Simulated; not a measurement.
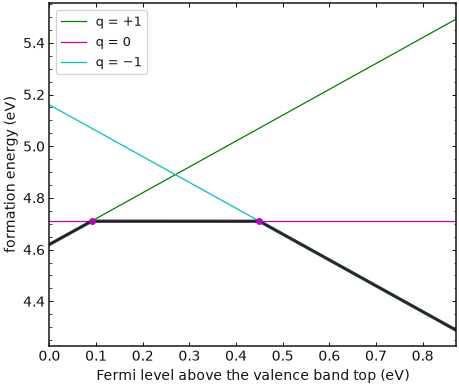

Plotted: formation energy of each charge state against the Fermi level for substitution (removed W, added Cu) in WSe₂. The thick line follows the lowest charge state; the axis spans the host's computed gap.

Starting cell:
```
CELL_PARAMETERS angstrom
3.27900 0.00000 0.00000
-1.63950 2.83970 0.00000
0.00000 0.00000 12.79280
ATOMIC_POSITIONS crystal
W 0.66667 0.33333 0.25000
W 0.33333 0.66667 0.75000
Se 0.33333 0.66667 0.38170
Se 0.66667 0.33333 0.88160
Se 0.33333 0.66667 0.11840
Se 0.66667 0.33333 0.61830
```

Calculation: charge states of a point defect in a periodic supercell, each relaxed, energies over the elements' standard states with the Fermi level at the host's valence band top, point-charge and potential alignment terms added, no band filling term, levels over that top; plane waves with PAW datasets; energies extrapolated to zero smearing. Level: PBE with D3(BJ), allowed.

host atoms in supercell 42; wave cutoff 420 eV; k mesh 2×2×2; occupations Gaussian; smearing width 0.01 eV; k shift (0, 0, 0) (mesh steps); start displacement 0 Å; defect kind substitution; removed element W; added element Cu; defect place (0.6667, 0.3333, 0.25) (fraction of the host cell vector); host gap 0.872 eV; static dielectric xx yy zz (15.76, 15.76, 8.22).

Question: At which Fermi levels does the stable charge change?

Answer: The stable charge changes at 0.09 eV (+1/0) and 0.45 eV (0/−1) above the valence band top.

Question: Which charge is stable in p-type, intrinsic and n-type conditions?

Answer: Of the charges run, the lowest is +1 at the valence band top, 0 at mid-gap and −1 at the conduction band bottom, 0.87 eV higher.

Caveats: a crossing between the sampled k points may be missed; the gap is small or closes, and spin-orbit coupling could change it; charged cell in a neutralising background; coarse k mesh; narrow smearing for a metal; small supercell; structure snapped to symmetry; symmetry that the supercell leaves at the site kept.

The computed values:

| charge | formation energy with the Fermi level at the valence band top (eV) |
| --- | --- |
| +1 | 4.62 |
| 0 | 4.71 |
| −1 | 5.16 |

Wall time of the runs with 42 atoms in the input: PBE+D3(BJ) single point, 11 s; PBE+D3(BJ) relaxation (3 runs), 2.7 to 4.1 min each. They ran on 4 threads of Intel Xeon 6975P-C (Granite Rapids). Launch command: `dft run input.yaml --threads 4 --pin off --max-ram 10240MiB --backend cpu --events-out ev --progress --plain --runs-dir out`. The times give a sense of scale, and aren't a controlled comparison. The machines were shared, so the times are rough. The program was a development build.
